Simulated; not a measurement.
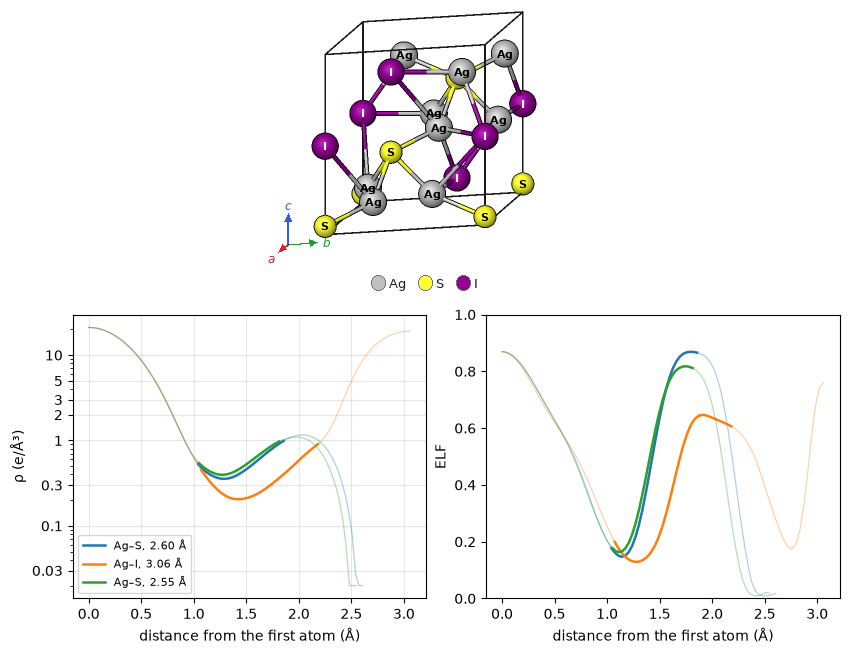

*Ag3SI. Valence charge density (pseudo) and ELF along straight lines between neighbouring atoms. Thin, pale parts lie inside the atomic spheres. The structure is drawn too.*

Space group R3.

Computed with DFT PBEsol, scalar-relativistic, plane waves, PAW.

Core electrons are frozen (PAW), and the valence fields are smoothed inside the atomic spheres.

**What can be read from the curves?**

Ag–S (2.60 Å): ρ at the midpoint is about 0.36 e/Å³; the ELF peaks at about 0.85 in the valence shell of S, 0.8 Å from its nucleus, and drops to about 0.15 between the two atoms.
Ag–I (3.06 Å): ρ is about 0.22 e/Å³ halfway; the ELF is about 0.25 at the midpoint and 0.15 at its lowest between the atoms.
Ag–S (2.55 Å): the density is about 0.4 e/Å³ at the midpoint; the ELF peaks at about 0.80 in the valence shell of S, 0.8 Å from its nucleus, and drops to about 0.15 between the two atoms.

The PBEsol single point behind this (5 atoms in its input) needed 21 s (wall time) on one thread of AMD EPYC 9R45 (Zen 5), with a peak memory of 0.71 GiB. The host was shared with other jobs. The program was a development build.
